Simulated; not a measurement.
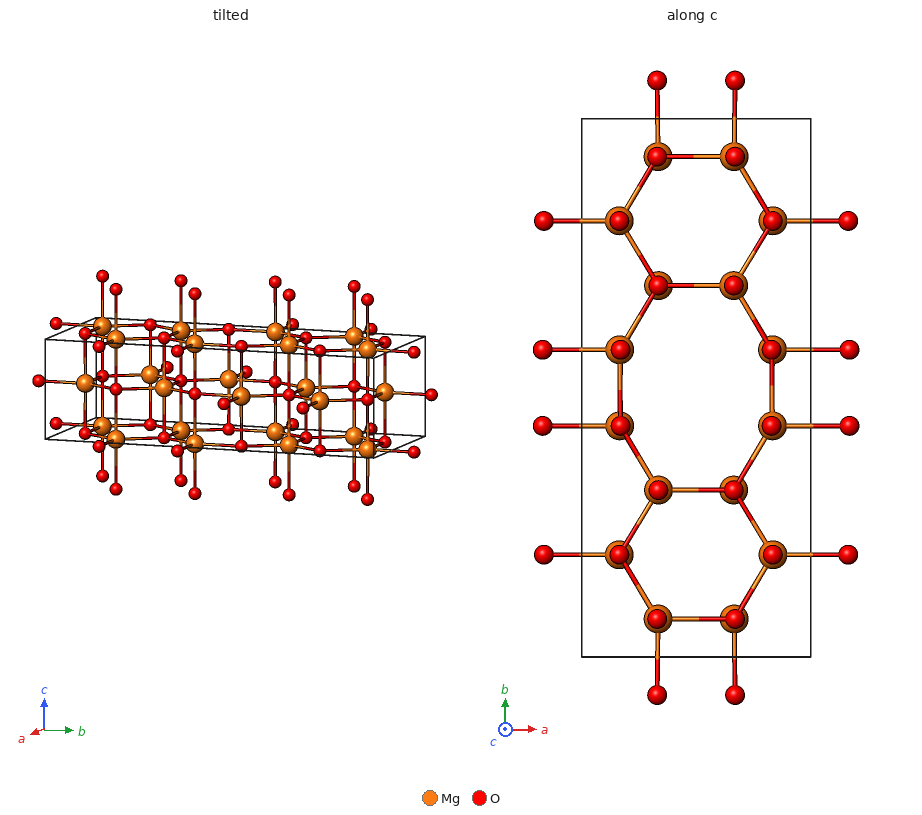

An orthographic ball-and-stick view of the structure, slightly off an axis and along the c axis. The parallelepiped is the conventional unit cell. A few atoms beyond the faces are included.

MgO, space group Ibam (No. 72), a = 6.123 Å, b = 14.403 Å, c = 4.159 Å, α = 90.00°, β = 90.00°, γ = 90.00°. The model was built from a structure listed in the Materials Project. Earlier steps of the study, as a rule a relaxation of our own, may have changed the cell and positions, so they can lie some per cent off the listed ones. It was the input of a calculation with the program.

This one geometry was computed with an electronic-structure code (DFT, plane waves, PAW) at four levels of theory: HSE06, PBE, r2SCAN and PBE0. It was relaxed beforehand with r2SCAN.

Which level gives the highest pressure at this volume, and what does that say about its equilibrium volume?

Answer. Highest: PBE (4.2 GPa), which points to the largest equilibrium volume. Lowest, with the smallest volume: HSE06 (-0.1 GPa), r2SCAN (0.0 GPa) and PBE0 (-0.1 GPa). Levels within 0.5 GPa of each other can't be told apart.

How does the band gap change with the level of theory?

Answer. PBE: a gap of 3.21 eV, direct; r2SCAN: a gap of 3.75 eV, direct; HSE06: a gap of 4.75 eV, direct; PBE0: a gap of 5.46 eV, direct.

Collect the results in a table.

Answer.
| level | cutoff (eV) | k-mesh of the run's cell | gap (eV) | pressure (GPa) |
| --- | --- | --- | --- | --- |
| HSE06 | 420 | 4×4×4 | 4.75 | -0.1 |
| PBE | 420 | 8×8×8 | 3.21 | 4.2 |
| r2SCAN | 500 | 8×8×8 | 3.75 | 0.0 |
| PBE0 | 420 | 4×4×4 | 5.46 | -0.1 |

Gaps are taken on the k-mesh, the band path or extra points of each run.

Wall time of the runs with 16 atoms in the input: r2SCAN single point, 13 s; PBE band structure, 22 s; HSE06 single point, 91 s; PBE0 single point, 2.3 min. They ran on one NVIDIA H100 GPU, with 2 threads of AMD EPYC 7R13 (Zen 3). Each time covers all that its run computed. The hosts were shared, so the times are rough. The program was a development build.
